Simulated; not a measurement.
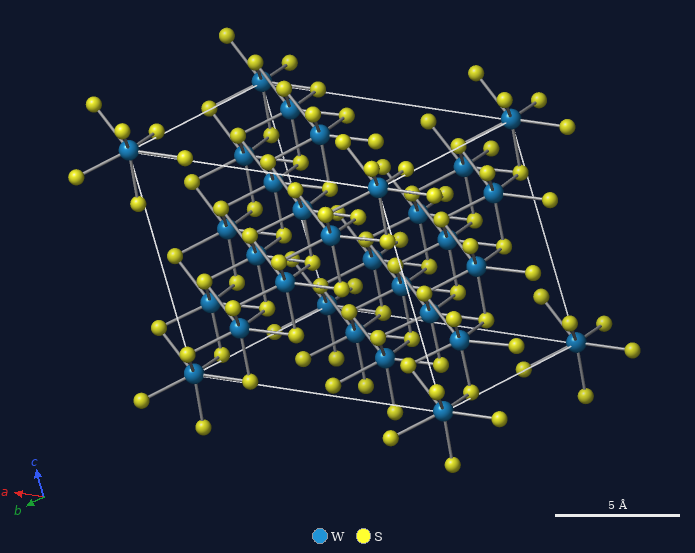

Ball-and-stick model, viewed from a general direction. The wireframe shows the simulation cell. Some neighbours outside the box are added.

The cell measures a = 10.49 Å, b = 10.49 Å, c = 10.49 Å, α = 74.85°, β = 74.85°, γ = 74.85°.

The composition is W15S32.

> What are the crystal system and the lattice centring?

Rhombohedral (trigonal R) lattice; the crystal system is trigonal.

> What is the coordination of W?

Each W has six S in a trigonal prismatic arrangement at about 2.4 Å. Not all metal-metal contacts are counted.

> What is the topology of the bonding, in broad terms?

The bonds build W15S32 layers parallel to (111).

The model was built from a structure listed in the Materials Project, repeated into a supercell with a point defect put in. The atoms were relaxed in a fixed cell with the program, DFT PBE, scalar-relativistic, plane waves, PAW.

Cost: the PBE relaxation behind this (47 atoms in its input) took 11 min on 4 threads of Arm Neoverse N1, with a peak memory of 4.7 GiB. The host was shared, so the time is rough. The program was a development build.
